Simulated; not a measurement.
# Energy of SrTiO$_{3}$ along a strain of the cell

System: SrTiO$_{3}$ (C2/m, 10 atoms in the cell).
Method: DFT PBEsol, scalar-relativistic, plane waves, PAW, PAW set soft_1, no spin polarisation.

The 7 runs differ only in the geometry, by a strain of the cell at fixed fractional positions. Against run 4, the strain is εxx = η, εxy = −0.02 η, εxz = −0.02 η, εyy = η, εyz = −0.02 η and εzz = η. The structure derives from an entry of the Crystallography Open Database.

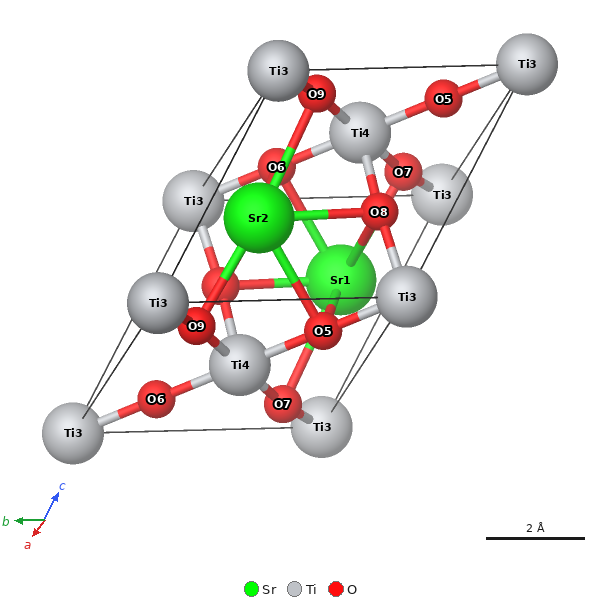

Figure 1. The structure of run 4 (ball-and-stick view of the cell of the calculation, seen at an oblique angle; atoms are numbered from 1 in the order of the input).

### Input of run 4
```yaml
crystal:
  lattice:
    - [-2.6111136636, 2.767281059, 3.9041848864]
    - [2.767281059, -2.6111136636, 3.9041848864]
    - [2.7208768212, 2.7208768212, -3.7944217288]
  atoms:
    - { symbol: Sr, position: [0.75, 0.25, 0.5] }
    - { symbol: Sr, position: [0.25, 0.75, 0.5] }
    - { symbol: Ti, position: [0.0, 0.0, 0.0] }
    - { symbol: Ti, position: [0.5, 0.5, 0.0] }
    - { symbol: O, position: [0.25, 0.25, 0.0] }
    - { symbol: O, position: [0.75, 0.75, 0.0] }
    - { symbol: O, position: [0.7252818597, 0.2252818597, 0.9505637194] }
    - { symbol: O, position: [0.2252818597, 0.2747181403, 0.5] }
    - { symbol: O, position: [0.2747181403, 0.7747181403, 0.0494362806] }
    - { symbol: O, position: [0.7747181403, 0.7252818597, 0.5] }
basis:
  ecutwfc: 520.0
kpoints:
  mp_grid: { grid: [8, 8, 8] }
hamiltonian:
  xc: pbesol
  pseudopotentials: { kind: paw, paw: { folder: soft_1 } }
scf:
  occupations: { method: gaussian, width: 0.05 }
output:
  forces: true
  stress: true
  eigenvalues: true
```

Command:
```bash
dft run input.yaml --threads 4 --pin off --max-ram 8192MiB --backend cpu --events-out ev --progress --plain --runs-dir out
```

Run 6 differs from it as follows:
```diff
-    - [-2.6111136636, 2.767281059, 3.9041848864]
-    - [2.767281059, -2.6111136636, 3.9041848864]
-    - [2.7208768212, 2.7208768212, -3.7944217288]
+    - [-2.6659952424, 2.8221626378, 3.9822685841]
+    - [2.8221626378, -2.6659952424, 3.9822685841]
+    - [2.7757584, 2.7757584, -3.8725054265]
```

### Results, with one run withheld

```tsv
run	strain parameter η (%)	free energy per atom, from the lowest run given (meV)	pressure (GPa)	gap on the mesh (eV)
1	−3.0024	67.53	21.67	2.01
2	−2.0016	30.27	13.68	1.96
3	−1.0008	8.24	6.70	1.91
4	0.0000	0.00	0.63	1.85
5	1.0008	4.23	−4.65	1.80
6	2.0016	?	?	?
7	3.0024	45.34	−13.14	1.69
```

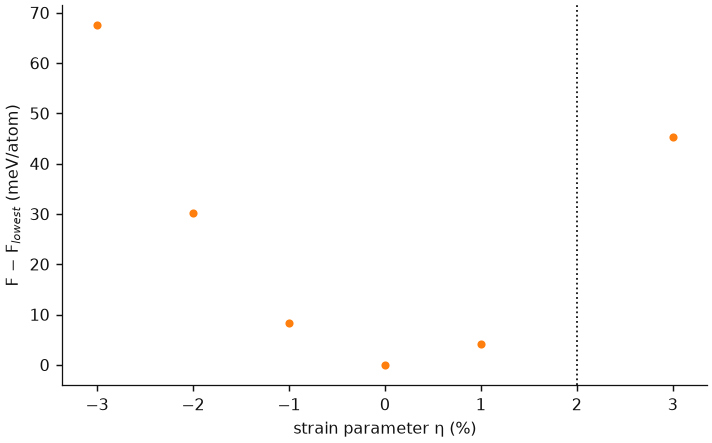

Figure 2. Free energy per atom of the runs given; the dotted line marks run 6.

Fit the runs given and predict run 6.

A cubic polynomial in the coordinate, fitted to the 6 runs given, misses them by at most 0.04 meV per atom. With x = η + 0.3336, it reads F = 1.2616 − 6.015 x + 6.4772 x² − 0.21398 x³ (meV per atom). At run 6 it gives 19.81 meV per atom, and the run itself gives 19.71. The fit has its minimum at η = 0.1419 %. The gap on the mesh goes, without turning, from 2.01 eV in run 1 to 1.69 eV in run 7; run 6 has 1.75 eV. These are gaps of this functional on this mesh, which can miss the band edges; they aren't the measured gap.

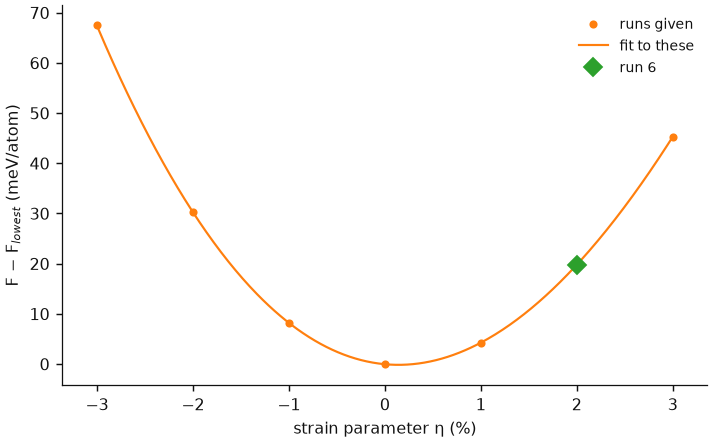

Figure 3. The fit and the withheld run.

### Output, shortened to warnings, some set-up lines, iterations and results (run 6)
```
Warning: [file] the record states the generating functional pbe (its physics header spells it `PBE`), which answers neither for hamiltonian.xc's functional nor for the pbesol family's — results may be inconsistent (PPs are generated against a specific XC)
Warning: [file] the record states the generating functional pbe (its physics header spells it `PBE`), which answers neither for hamiltonian.xc's functional nor for the pbesol family's — results may be inconsistent (PPs are generated against a specific XC)
Warning: [file] the record states the generating functional pbe (its physics header spells it `PBE`), which answers neither for hamiltonian.xc's functional nor for the pbesol family's — results may be inconsistent (PPs are generated against a specific XC)
Basis set: ecut = 520 eV, 3361 PW (Γ), exchange–correlation on 90×90×90 points (8 copies of the dense FFT grid, shifted against one another)
Symmetry: 4 space group operations
k-points: 150 of 512
Initial density: superposition of atomic densities (chi_scale 0.1, normalization cell, long waves kept (reshape's long-wave potential 0.00 eV rms))
[...]
SCF iter   1: F=—  HF=-15314.800872 eV  |F-HF|=—  |Δ(HF+E_count)|=         —  Δρ=5.47e-2  dr2=3.24e0  ethr=3.10e-3  ⟨swp⟩=11.1  Hψ=37419  notcnv=0  defer=6
SCF iter   2: F=—  HF=-15314.316539 eV  |F-HF|=—  |Δ(HF+E_count)|=   4.84e-1  Δρ=2.70e-2  dr2=1.08e0  ethr=3.10e-3  ⟨swp⟩=2.5  Hψ=12881  notcnv=0  defer=437
SCF iter   3: F=—  HF=-15314.179254 eV  |F-HF|=—  |Δ(HF+E_count)|=   1.37e-1  Δρ=7.98e-3  dr2=6.77e-2  ethr=1.35e-3  ⟨swp⟩=2.6  Hψ=14135  notcnv=0  defer=437
SCF iter   4: F=—  HF=-15314.179853 eV  |F-HF|=—  |Δ(HF+E_count)|=   5.99e-4  Δρ=2.41e-3  dr2=4.53e-3  ethr=8.47e-5  ⟨swp⟩=2.5  Hψ=11943  notcnv=0  defer=437
SCF iter   5: F=—  HF=-15314.181615 eV  |F-HF|=—  |Δ(HF+E_count)|=   1.76e-3  Δρ=3.44e-4  dr2=1.33e-4  ethr=5.66e-6  ⟨swp⟩=2.0  Hψ=12920  notcnv=0  defer=287
SCF iter   6: F=—  HF=-15314.181727 eV  |F-HF|=—  |Δ(HF+E_count)|=   1.12e-4  Δρ=1.19e-4  dr2=1.81e-5  ethr=1.66e-7  ⟨swp⟩=2.0  Hψ=12518  notcnv=0  defer=287
SCF iter   7: F=—  HF=-15314.181887 eV  |F-HF|=—  |Δ(HF+E_count)|=   1.60e-4  Δρ=3.24e-5  dr2=1.57e-6  ethr=2.26e-8  ⟨swp⟩=2.0  Hψ=10051  notcnv=0  defer=287
SCF iter   8: F=—  HF=-15314.181887 eV  |F-HF|=—  |Δ(HF+E_count)|=   1.13e-7  Δρ=1.16e-5  dr2=1.42e-7  ethr=1.96e-9  ⟨swp⟩=2.0  Hψ=11172  notcnv=0  defer=287
SCF iter   9: F=-15314.181887 eV  HF=-15314.181887 eV  |F-HF|=3.15e-10  |Δ(HF+E_count)|=   1.03e-9  Δρ=2.48e-6  dr2=7.01e-9  ethr=1.25e-10  ⟨swp⟩=14.7  Hψ=37697  notcnv=0
SCF 1 converged in 9 iterations: F = -15314.181887 eV  dr2 = 7.01e-9
SCF converged after 9 iterations
Free energy (F): -15314.181887 eV
Harris-Foulkes:  -15314.181887 eV  (|F-HF|=3.15e-10)
Internal energy: -15314.181887 eV  (E = F + TS)
E sigma→0 (E₀):  -15314.181887 eV
Fermi energy:    9.995051 eV
--- Per-component energies (eV) ---
  E_band       = -469.774432
  E_kinetic    = 2026.844564
  E_local      = -5003.742708  (includes V_loc(G=0)·N_el)
  E_nonlocal   = 899.846903
  E_hartree    = 1719.489591
  E_xc         = -1005.836043
  E_vxc        = -1149.962517  (∫ρ·V_xc dr)
  E_paw        = -8248.884433  (= ΣΔE_a)
  E_vpaw       = -681.739710  (= ΣTr[D̂ρ^β])
  E_aug_tail   = 0.001171  (compensation charges beyond the density's cutoff)
  E_ewald      = -5702.660124
  E_core_change = 0.759192  (= ΣΔE_core)
  E_smearing   = -0.000000  (= −TS)
  E_closure    = -0.000000  (closes the sum)
  Σ components = -15314.181887   (vs F -15314.181887, Δ=0.00e0)
--- Forces (eV/Å), atoms counted from 1 ---
  atom   1  Sr    -0.05291938    -0.05291938    -0.02414921
  atom   2  Sr     0.05291938     0.05291938     0.02414921
  atom   3  Ti     0.00000000     0.00000000    -0.00000000
  atom   4  Ti     0.00000000     0.00000000     0.00000000
  atom   5  O      0.00866496    -0.00866496     0.00000000
  atom   6  O     -0.00866496     0.00866496     0.00000000
  atom   7  O      0.03285963     0.03285963    -0.03113264
  atom   8  O     -0.02999823     0.02999823     0.00000000
  atom   9  O     -0.03285963    -0.03285963     0.03113264
  atom  10  O      0.02999823    -0.02999823    -0.00000000
  max |Σ_I F_I| component: 6.07e-18 eV/Å
--- Stress (GPa, compression-positive) ---
       -9.023159      -3.692261      -4.169481
       -3.692261      -9.023159      -4.169481
       -4.169481      -4.169481      -9.574979
  P = ⅓ Tr σ = -9.2071 GPa (-92.071 kbar)
```

Warnings of the run: the PAW datasets were made with another functional.

Cost: 7 timed runs behind this (PBEsol single point; inputs of 10 atoms) took 36 to 41 s of wall time each (median 38 s), on 4 threads of Arm Neoverse N1. The hosts were shared, so the times are rough. The program was a development build.
